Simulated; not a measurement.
## Two runs on Ti

System: Ti (C2/m, 2 atoms in the cell).
Method of run A: DFT PBEsol, scalar-relativistic, plane waves, PAW, no spin polarisation.

The structure derives from an entry of the Crystallography Open Database. Text and figures count atoms from 1; the logs count them from 0 in places.

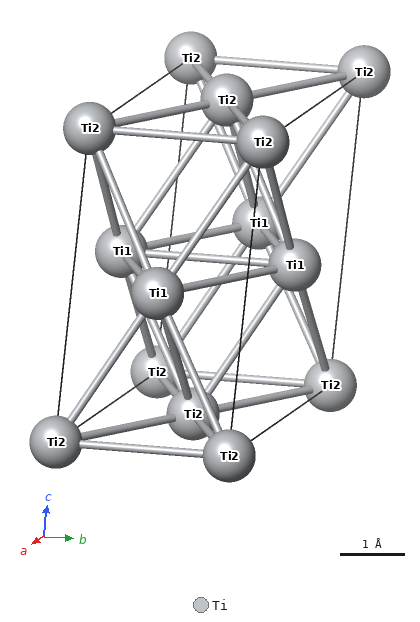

The structure (ball-and-stick view of the cell 2 times as large as that of the calculation, set on its symmetry axes, seen slightly off an axis; atoms are numbered from 1 in the order of the input). An atom can appear more than once, as a periodic image.

Input, run A:
```yaml
crystal:
  lattice:
    - [0.0, -2.0279211515, -2.0279211515]
    - [-2.0279211515, 0.0, -2.0279211515]
    - [2.0279211515, 2.0279211515, -4.0558423031]
  atoms:
    - { symbol: Ti, position: [0.5090591161, 0.4818817679, 0.5] }
    - { symbol: Ti, position: [-0.0090591161, 0.0181182321, 0.0] }
basis:
  ecutwfc: 420
kpoints:
  mp_grid: { grid: [24, 24, 24] }
hamiltonian:
  xc: pbesol
scf:
  occupations: { method: gaussian, width: 0.15 }
output:
  forces: true
  stress: true
  eigenvalues: true
```

Launched with:
```bash
dft run input.yaml --threads 2 --pin off --max-ram 5120MiB --backend cpu --events-out ev --progress --plain --runs-dir out
```

Hardware: 2 threads of AMD EPYC (Zen 5), 32 GiB of memory available, shared host.

Output, shortened to warnings, some set-up lines, iterations and results (run A):
```
Basis set: ecut = 420 eV, 663 PW (Γ), exchange–correlation on 40×40×72 points (8 copies of the dense FFT grid, shifted against one another)
Symmetry: 4 space group operations
k-points: 3614 of 13824
Initial density: superposition of atomic densities (neutral atoms: chi_scale 0, normalization atom), corrected by the library's trained network
[...]
SCF iter   1: F=—  HF=-4947.700271 eV  |F-HF|=—  |Δ(HF+E_count)|=         —  Δρ=6.81e-3  dr2=1.14e-2  ethr=1.77e-3  ⟨swp⟩=3.4  Hψ=232618  notcnv=0
SCF iter   2: F=—  HF=-4947.697078 eV  |F-HF|=—  |Δ(HF+E_count)|=   3.19e-3  Δρ=3.16e-3  dr2=2.40e-3  ethr=4.74e-5  ⟨swp⟩=1.4  Hψ=92793  notcnv=0
SCF iter   3: F=—  HF=-4947.696489 eV  |F-HF|=—  |Δ(HF+E_count)|=   5.89e-4  Δρ=2.90e-4  dr2=9.70e-6  ethr=1.00e-5  ⟨swp⟩=3.0  Hψ=106735  notcnv=0
SCF iter   4: F=—  HF=-4947.696498 eV  |F-HF|=—  |Δ(HF+E_count)|=   9.21e-6  Δρ=3.84e-5  dr2=2.91e-7  ethr=4.04e-8  ⟨swp⟩=3.0  Hψ=105240  notcnv=0
SCF iter   5: F=—  HF=-4947.696498 eV  |F-HF|=—  |Δ(HF+E_count)|=   5.47e-8  Δρ=1.56e-5  dr2=1.08e-7  ethr=1.21e-9  ⟨swp⟩=2.0  Hψ=94501  notcnv=0
SCF iter   6: F=-4947.696498 eV  HF=-4947.696498 eV  |F-HF|=6.12e-8  |Δ(HF+E_count)|=   1.44e-8  Δρ=6.97e-6  dr2=7.07e-8  ethr=4.17e-10  ⟨swp⟩=4.1  Hψ=177337  notcnv=0
SCF 1 converged in 6 iterations: F = -4947.696498 eV  dr2 = 7.07e-8
SCF converged after 6 iterations
Free energy (F): -4947.696498 eV
Harris-Foulkes:  -4947.696498 eV  (|F-HF|=6.12e-8)
Internal energy: -4947.659059 eV  (E = F + TS)
E sigma→0 (E₀):  -4947.677778 eV
Entropy (-TS):   -0.037440 eV (-18.720 meV/atom)
Fermi energy:    13.783466 eV
--- Per-component energies (eV) ---
  E_band       = -298.322759
  E_kinetic    = 546.587959
  E_local      = -1582.306441  (includes V_loc(G=0)·N_el)
  E_nonlocal   = 19.061214
  E_hartree    = 651.762199
  E_xc         = -193.875936
  E_vxc        = -243.647009  (∫ρ·V_xc dr)
  E_paw        = -2045.300772  (= ΣΔE_a)
  E_vpaw       = -341.542793  (= ΣTr[D̂ρ^β])
  E_aug_tail   = 0.000222  (compensation charges beyond the density's cutoff)
  E_ewald      = -2343.866272
  E_core_change = 0.278769  (= ΣΔE_core)
  E_smearing   = -0.037440  (= −TS)
  E_closure    = 0.000000  (closes the sum)
  Σ components = -4947.696498   (vs F -4947.696498, Δ=0.00e0)
--- Forces (eV/Å), atoms counted from 1 ---
  atom   1  Ti    -0.05387797     0.02801419    -0.02801419
  atom   2  Ti     0.05387797    -0.02801419     0.02801419
  max |Σ_I F_I| component: 6.94e-18 eV/Å
--- Stress (GPa, compression-positive) ---
        0.002409      -0.054500       0.054500
       -0.054500       0.068253      -0.031623
        0.054500      -0.031623       0.068253
  P = ⅓ Tr σ = 0.0463 GPa (0.463 kbar)
```

The input of run B differs as follows (lines with − go, lines with + come):
```diff
+  hubbard: { sites: [{ species: Ti, l: d, u_eff: 4.0 }], double_counting: fll }
```

What does this change do to the results?

The total energies belong to different models, so their difference says nothing on which is more stable or more accurate. The pressure goes from 0.05 to 7.79 GPa. The largest force goes from 0.067 to 0.114 eV/Å. The SCF takes 10 iterations against 6. On the same kind of shared host run B took about 2.3 times as long. The two runs start from different initial densities, which also moves the count.

Output, shortened to warnings, some set-up lines, iterations and results (run B):
```
Basis set: ecut = 420 eV, 663 PW (Γ), exchange–correlation on 40×40×72 points (8 copies of the dense FFT grid, shifted against one another)
Symmetry: 4 space group operations
k-points: 3614 of 13824
Initial density: superposition of atomic densities (chi_scale 0.1, normalization cell)
[...]
SCF iter   1: F=—  HF=-4939.715837 eV  |F-HF|=—  |Δ(HF+E_count)|=         —  Δρ=7.85e-2  dr2=2.16e0  ethr=3.10e-3  ⟨swp⟩=3.4  Hψ=236091  notcnv=0
SCF iter   2: F=—  HF=-4939.299350 eV  |F-HF|=—  |Δ(HF+E_count)|=   4.16e-1  Δρ=2.96e-2  dr2=3.01e-1  ethr=3.10e-3  ⟨swp⟩=2.6  Hψ=135706  notcnv=0  defer=94
SCF iter   3: F=—  HF=-4939.341698 eV  |F-HF|=—  |Δ(HF+E_count)|=   4.23e-2  Δρ=5.17e-3  dr2=3.36e-3  ethr=1.25e-3  ⟨swp⟩=2.5  Hψ=90049  notcnv=0  defer=85
SCF iter   4: F=—  HF=-4939.358564 eV  |F-HF|=—  |Δ(HF+E_count)|=   1.69e-2  Δρ=1.18e-3  dr2=2.49e-4  ethr=1.40e-5  ⟨swp⟩=2.0  Hψ=134057  notcnv=0  defer=21
SCF iter   5: F=—  HF=-4939.358993 eV  |F-HF|=—  |Δ(HF+E_count)|=   4.29e-4  Δρ=3.85e-4  dr2=3.91e-5  ethr=1.04e-6  ⟨swp⟩=2.4  Hψ=93912  notcnv=0  defer=21
SCF iter   6: F=—  HF=-4939.359047 eV  |F-HF|=—  |Δ(HF+E_count)|=   5.36e-5  Δρ=3.00e-4  dr2=4.28e-5  ethr=1.63e-7  ⟨swp⟩=2.0  Hψ=96207  notcnv=0  defer=21
SCF iter   7: F=—  HF=-4939.359041 eV  |F-HF|=—  |Δ(HF+E_count)|=   5.99e-6  Δρ=1.63e-4  dr2=1.72e-5  ethr=1.63e-7  ⟨swp⟩=2.1  Hψ=80858  notcnv=0  defer=21
SCF iter   8: F=—  HF=-4939.359037 eV  |F-HF|=—  |Δ(HF+E_count)|=   3.93e-6  Δρ=3.72e-5  dr2=1.72e-7  ethr=7.17e-8  ⟨swp⟩=2.1  Hψ=75357  notcnv=0  defer=21
SCF iter   9: F=—  HF=-4939.359038 eV  |F-HF|=—  |Δ(HF+E_count)|=   1.35e-6  Δρ=3.16e-5  dr2=2.14e-7  ethr=4.17e-10  ⟨swp⟩=5.7  Hψ=270761  notcnv=0
SCF iter  10: F=-4939.359039 eV  HF=-4939.359039 eV  |F-HF|=3.40e-8  |Δ(HF+E_count)|=   4.44e-7  Δρ=1.55e-5  dr2=7.14e-8  ethr=4.17e-10  ⟨swp⟩=2.0  Hψ=219846  notcnv=0
SCF 1 converged in 10 iterations: F = -4939.359039 eV  dr2 = 7.14e-8
SCF converged after 10 iterations
Free energy (F): -4939.359039 eV
Harris-Foulkes:  -4939.359039 eV  (|F-HF|=3.40e-8)
Internal energy: -4939.322985 eV  (E = F + TS)
E sigma→0 (E₀):  -4939.341012 eV
Entropy (-TS):   -0.036054 eV (-18.027 meV/atom)
Fermi energy:    14.265821 eV
--- Per-component energies (eV) ---
  E_band       = -299.151247
  E_kinetic    = 545.092502
  E_local      = -1573.130567  (includes V_loc(G=0)·N_el)
  E_nonlocal   = 16.750204
  E_hartree    = 645.331200
  E_xc         = -194.045895
  E_vxc        = -243.851325  (∫ρ·V_xc dr)
  E_hubbard    = 8.195506  (on-site DFT+U / exact-exchange correction)
  E_vhub       = 4.634049  (the Hubbard potential's part of the band-sum identity)
  E_paw        = -2043.928654  (= ΣΔE_a)
  E_vpaw       = -339.320720  (= ΣTr[D̂ρ^β])
  E_aug_tail   = 0.000221  (compensation charges beyond the density's cutoff)
  E_ewald      = -2343.866272
  E_core_change = 0.278769  (= ΣΔE_core)
  E_smearing   = -0.036054  (= −TS)
  E_closure    = 0.000000  (closes the sum)
  Σ components = -4939.359039   (vs F -4939.359039, Δ=0.00e0)
--- Forces (eV/Å), atoms counted from 1 ---
  atom   1  Ti    -0.09275806     0.04650140    -0.04650140
  atom   2  Ti     0.09275806    -0.04650140     0.04650140
  max |Σ_I F_I| component: 0.00e0 eV/Å
--- Stress (GPa, compression-positive) ---
        7.738244      -0.082910       0.082910
       -0.082910       7.817824       0.051225
        0.082910       0.051225       7.817824
  P = ⅓ Tr σ = 7.7913 GPa (77.913 kbar)
Occupation matrices written to [file]
```

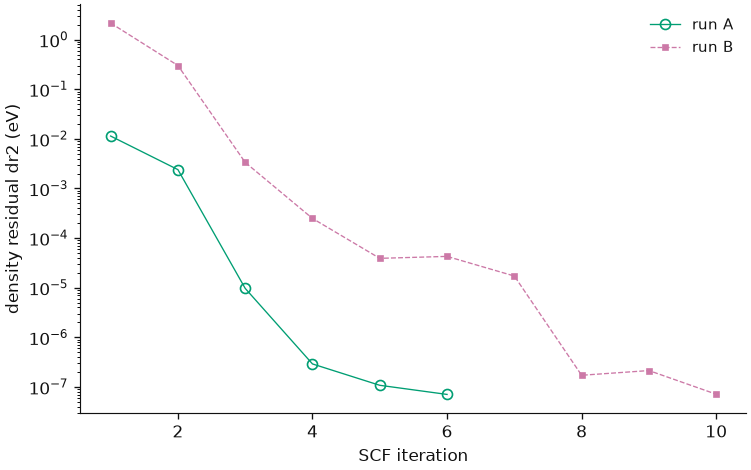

Convergence of the two runs: density residual dr2 against the SCF iteration. Run A takes 6 iterations in all, and run B takes 10.

The two runs side by side:

| quantity | run A | run B |
| --- | --- | --- |
| outcome | converged | converged |
| free energy per atom (eV) | −2473.8482 | −2469.6795 |
| energy per atom, smearing taken to zero (eV) | −2473.8389 | −2469.6705 |
| gap on the mesh (eV) | 0.00 | 0.00 |
| pressure (GPa) | 0.05 | 7.79 |
| largest force (eV/Å) | 0.067 | 0.114 |
| SCF iterations | 6 | 10 |
| irreducible k-points | 3614 | 3614 |
| plane waves at Γ | 663 | 663 |
| wall time (shared host) | 16 s | 36 s |

For run B: The cell is under a pressure of 7.8 GPa at this level, so it is not at its volume of zero pressure.
